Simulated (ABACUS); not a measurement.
**A series of single points on Br**

System: Br (I4/mmm, 1 atom in the cell).
Method: Kohn-Sham DFT of a periodic cell, PBE, PseudoDojo NC SR 0.4.1 PBE standard, no spin polarisation (ABACUS 3.10.1).

The 7 runs differ only in the geometry, by an even scaling of the cell at fixed fractional positions. The structure derives from a Materials Project entry.

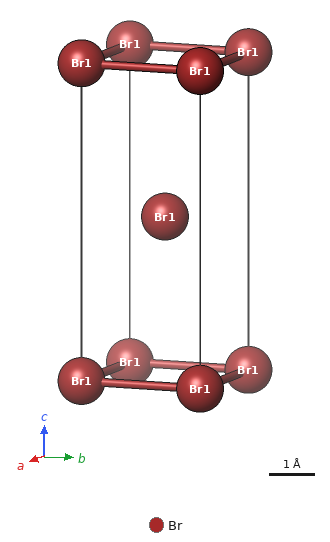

Figure 1. The structure of run 4 (ball-and-stick view of the cell 2 times as large as that of the calculation, set on its symmetry axes, seen slightly off an axis; atoms are numbered from 1 in the order of the input).

## Input of run 4
```
INPUT_PARAMETERS
suffix              Br
calculation         scf
basis_type          lcao
pseudo_dir          ./
orbital_dir         ./
symmetry            1
dft_functional      pbe
ecutwfc             100
pseudo_rcut         10
nspin               1
nbands              8
ks_solver           genelpa
smearing_method     fd
smearing_sigma      0.00367493
scf_thr             1e-07
scf_nmax            100
mixing_type         broyden
mixing_beta         0.7
cal_force           1
cal_stress          1
out_mul             1
```

## File STRU of run 4
```
ATOMIC_SPECIES
Br 79.9040 Br.upf

NUMERICAL_ORBITAL
Br_confined-atom_7au_2s2p1d.orb

LATTICE_CONSTANT
1.8897261246

LATTICE_VECTORS
-1.4234917050 1.4234917050 3.5775173700
1.4234917050 -1.4234917050 3.5775173700
1.4234917050 1.4234917050 -3.5775173700

ATOMIC_POSITIONS
Direct

Br
0.0
1
0.0000000000 0.0000000000 0.0000000000 1 1 1
```

## File KPT of run 4
```
K_POINTS
0
Gamma
13 13 13 0 0 0
```

Command:
```bash
OMP_NUM_THREADS=1 mpirun -np 4 abacus > log
```

Lattice vectors (Å) and fractional positions of run 4:
```
  -1.423492    1.423492    3.577517
   1.423492   -1.423492    3.577517
   1.423492    1.423492   -3.577517
Br  0.000000  0.000000  0.000000
```

Run 5 differs from it as follows:
```diff
--1.4234917050 1.4234917050 3.5775173700
-1.4234917050 -1.4234917050 3.5775173700
-1.4234917050 1.4234917050 -3.5775173700
+-1.4329190771 1.4329190771 3.6012102285
+1.4329190771 -1.4329190771 3.6012102285
+1.4329190771 1.4329190771 -3.6012102285
```

## Results, with one run withheld

```tsv
run	volume per atom (Å³)	free energy per atom, from the lowest run given (meV)	pressure (GPa)
1	27.257	51.97	5.25
2	27.837	35.02	4.14
3	28.417	21.89	3.14
4	28.997	12.17	2.25
5	29.577	?	?
6	30.157	1.53	0.75
7	30.737	0.00	0.11
```

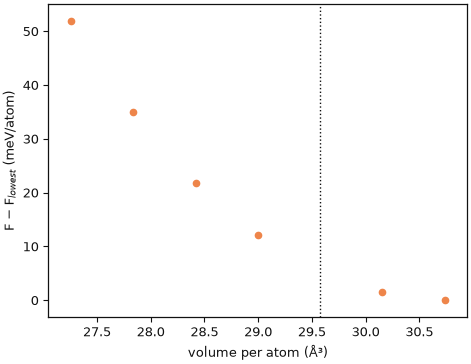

Figure 2. Free energy per atom of the runs given; the dotted line marks run 5.

Estimate the energy of run 5 from the others.

A cubic polynomial in V^(−2/3) (the Birch–Murnaghan form), fitted to the 6 runs given, misses them by under 0.01 meV per atom. With x = V^(−2/3) − 0.10629 Å⁻², it reads F = 14.214 + 6237 x + 6.9659e+05 x² + 3.0943e+06 x³ (meV per atom). At run 5 it gives 5.49 meV per atom, and the run itself gives 5.49. The slope of the fit gives a pressure −dF/dV of 1.46 GPa there, and the run prints 1.46 GPa. The fit has no minimum inside this range.

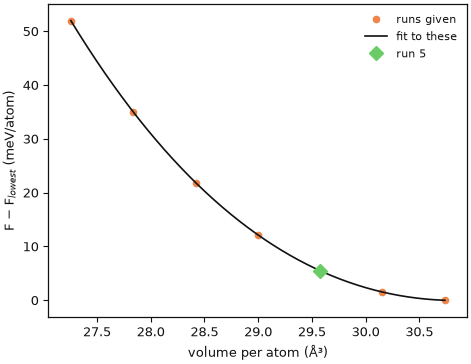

Figure 3. The fit and the withheld run.

## Some lines of the output (run 5)
```
[...]
                          Volume (Bohr^3) = 199.594
                             Volume (A^3) = 29.5768
 E_Fermi        0.2678852448         3.6447657388
 E_Fermi        0.2561064510         3.4845070279
 E_Fermi        0.2507969687         3.4122678159
 E_Fermi        0.2501109349         3.4029338472
 E_Fermi        0.2500596374         3.4022359085
 E_Fermi        0.2500482465         3.4020809271
 E_KS(sigma->0) -31.4460696475       -427.8457269109
 E_Fermi        0.2500472765         3.4020677294
 final etot is -427.84811162 eV
 EFERMI = 3.4020677294 eV
 TOTAL-PRESSURE: 14.552314 KBAR
 !FINAL_ETOT_IS -427.8481116232670161 eV
```

Notes: Points of doubt noted for this run: home made orbitals. The cell holds an odd number of electrons but the run has no spin polarisation, so it comes out as a metal.

Wall time of the runs: PBE single point, 3 s; PBE equation of state (6 runs), 2.6 to 3.7 s each. They ran on 4 MPI ranks of Intel Xeon at 2.6 GHz (Ice Lake). Each time covers all that its run computed. The hosts were shared, so the times are rough.
